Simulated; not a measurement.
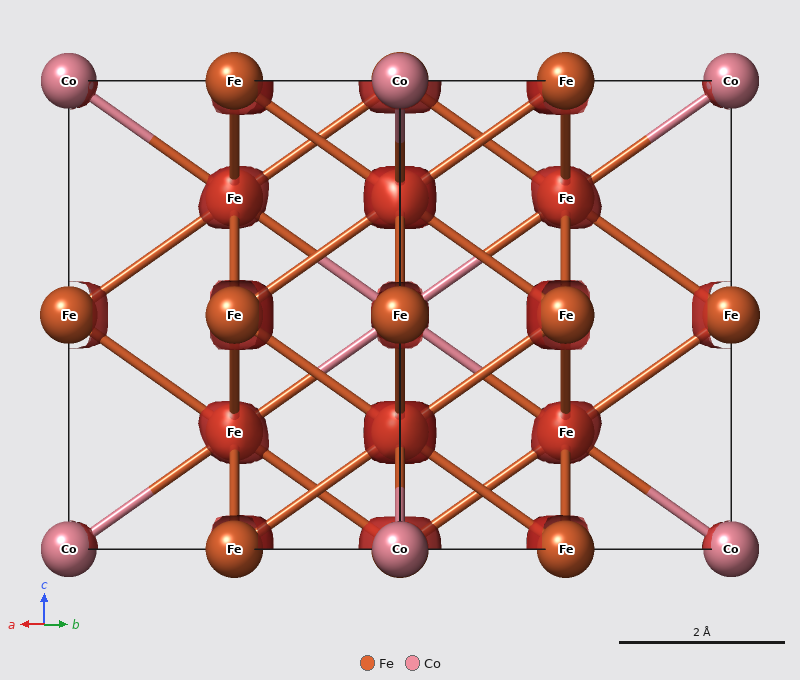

Figure. Fe7Co. Density of the Kohn–Sham states from −0.25 to +0.25 eV about the Fermi level (the states at the Fermi level), scaled to one electron a cell: red surface at 0.08 1/Å³, in the conventional cell seen along [110].

Space group Im-3m; spin-polarised. Net moment 18.4 μB in the 8-atom cell of the calculation; other magnetic orders weren't tried. The cell comes from a database of computed structures, not from a measurement.

Level of theory: DFT PBE, scalar-relativistic, plane waves, PAW.

In a PAW calculation such maps are meaningful between the atoms, not at the nuclei.

```
Fe Co
1.0
     5.68618    0.00000    0.00000
     0.00000    5.68618    0.00000
     0.00000    0.00000    5.68618
Fe Co
14 2
Cartesian
  2.8431 0.0000 0.0000
  0.0000 2.8431 2.8431
  0.0000 0.0000 2.8431
  2.8431 2.8431 0.0000
  0.0000 2.8431 0.0000
  2.8431 0.0000 2.8431
  1.4215 1.4215 4.2646
  4.2646 4.2646 1.4215
  1.4215 4.2646 1.4215
  4.2646 1.4215 4.2646
  4.2646 1.4215 1.4215
  1.4215 4.2646 4.2646
  1.4215 1.4215 1.4215
  4.2646 4.2646 4.2646
  0.0000 0.0000 0.0000
  2.8431 2.8431 2.8431
```

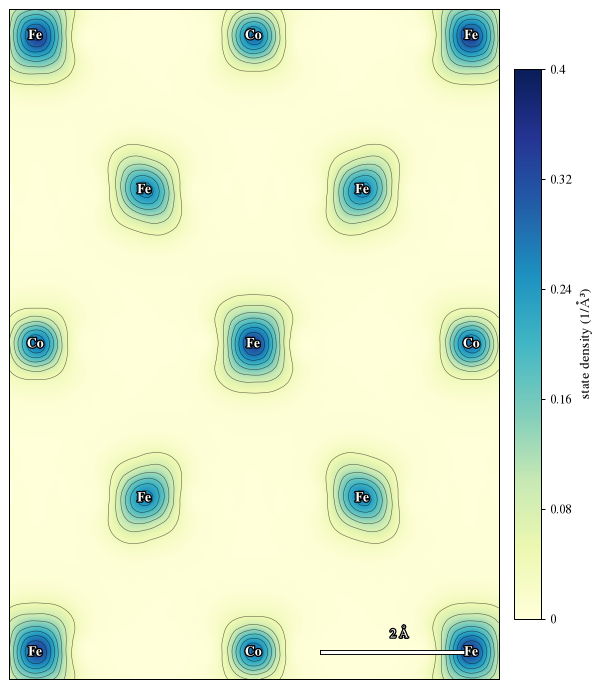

Also shown: a map on the (011̄) plane of the conventional cell.

### Which atoms and orbitals make up these states?

Löwdin projections on the PAW files' atomic orbitals give Fe 3d (85 %).
In space (atomic cells sized by Bader volumes) the density divides as Fe about 90 % and Co about 10 %.
It nearly vanishes midway along the shortest Co–Fe contact.
Its net spin polarisation is +33 % (up less down).

Cost of the run: 51 s on 2 threads of Arm Neoverse N1, on a shared host, peak memory 0.7 GiB.
